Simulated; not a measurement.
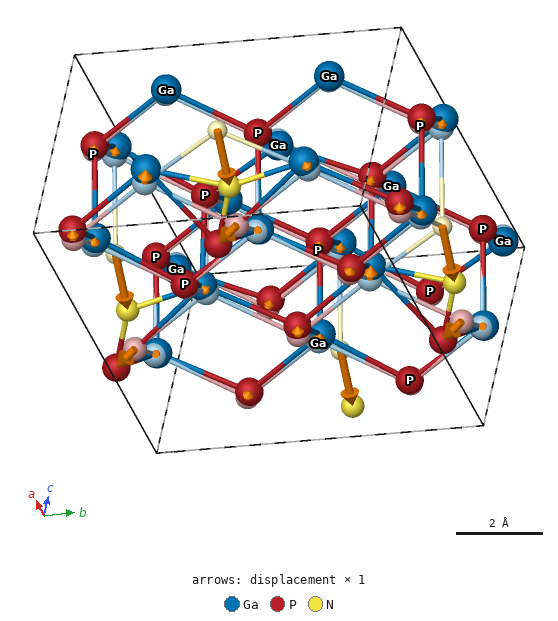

This is a relaxation of a defect cell of composition Ga$_{8}$P$_{8}$N. The starting structure is drawn faded, the final one solid; orange arrows show the displacements, at their true length.

Style: ball-and-stick. Shown: the conventional cell (2 times the calculation's cell) (origin shifted), from a free direction. Lengths and directions refer to the drawn axes.

Case: N interstitial, charge +0, atoms relaxed.

Computed with DFT PBE, scalar-relativistic, plane waves, PAW. Settings: plane-wave cutoff 420 eV; k-point mesh 2 × 2 × 2; occupations gaussian; smearing width 0.02 eV; collinear spin; atoms relaxed in a fixed cell; force threshold 0.02 eV/Å; at most 60 steps.

**Atoms of which element are displaced furthest, and by how much?**

Nitrogen: up to 1.56 Å, against 0.70 Å for phosphorus.

**What did the optimiser do to the structure, and how much energy did it gain?**

Over 22 accepted moves (23 points after the start) the energy falls by 2.667 eV per cell of the calculation. The largest force component goes from 0.46 to 0.0062 eV/Å. The line search rejected the trial step at point 19 of the run, counted from 0. The largest move is that of the N atom, 1.56 Å along [−1 0 −1]. Largest moves by element: N 1.56 Å, P 0.70 Å, Ga 0.37 Å. The cell doesn't change. Among the contacts that change: Ga–N 2.413 → 3.805 Å, Ga–N 2.480 → 3.810 Å, N–P 2.647 → 1.641 Å, Ga–P 2.384 → 3.153 Å. New near contacts form: N–P (2.65 → 1.64 Å). Among the angles between lasting bonds that change: P–Ga–N 177.4° → 124.8°, P–Ga–N 177.8° → 132.3°, Ga–N–Ga 113.7° → 146.1°. The program noted that the starting moments weren't kept. The run may lie on a higher electronic state than the lowest, so the end point isn't shown to be the ground-state structure. The run took 3.9 min on 4 threads of AMD EPYC 9R14 (Zen 4), on a shared host, peak memory 1.9 GiB.

Limits of the set-up: the k-point mesh may be coarse for a cell with partly filled bands; the periodic images lie only 7.8 Å apart, so the values are limited by the cell's size.
